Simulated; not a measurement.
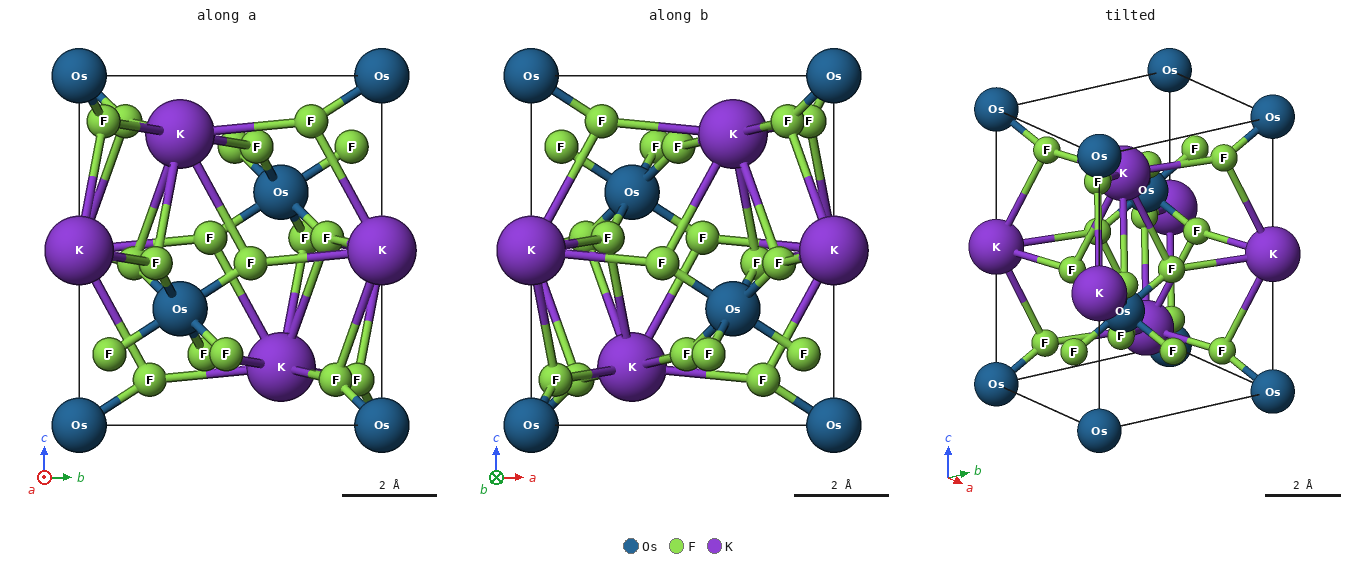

The crystal in a ball-and-stick representation, seen along the a axis, along the b axis and slightly off an axis. Lines trace the edges of the conventional unit cell.

Size of the cell: a = 7.486 Å, b = 7.486 Å, c = 7.487 Å, α = 90.00°, β = 90.00°, γ = 120.00°.

The bonds drawn are F–K up to 3.38 Å, F–Os up to 2.29 Å (cut-off distances).

The composition is KOsF₆.

Q: Give the crystal system and centring.

A: Rhombohedral (trigonal R) lattice; the crystal system is trigonal.

Q: Give the coordination environment of F.

A: Two K and one Os (about 2.8 to 3.2 Å to K, 1.8 Å to Os).

Q: How many neighbours does Os have, and of what kind?

A: Six F in an octahedral arrangement at about 1.8 Å.

Q: How do the bonded atoms link up through the crystal?

A: With all bonds counted the structure is a three-dimensional framework. Leaving out the bonds to K, what remains is separate OsF6 groups.

It goes back to a structure as deposited in the Crystallography Open Database. Earlier steps of the study may have refined or changed the cell and positions. It went into a calculation with the program.

At this level of theory the cell isn't at rest (compressed, at 16 GPa and force components up to 2.3 eV/Å), so its distances can differ from those at equilibrium, the more so the softer the solid.

Run time: the run behind this (8 atoms in its input) needed 11 s on 2 threads (processor not recorded). The program was a development build.
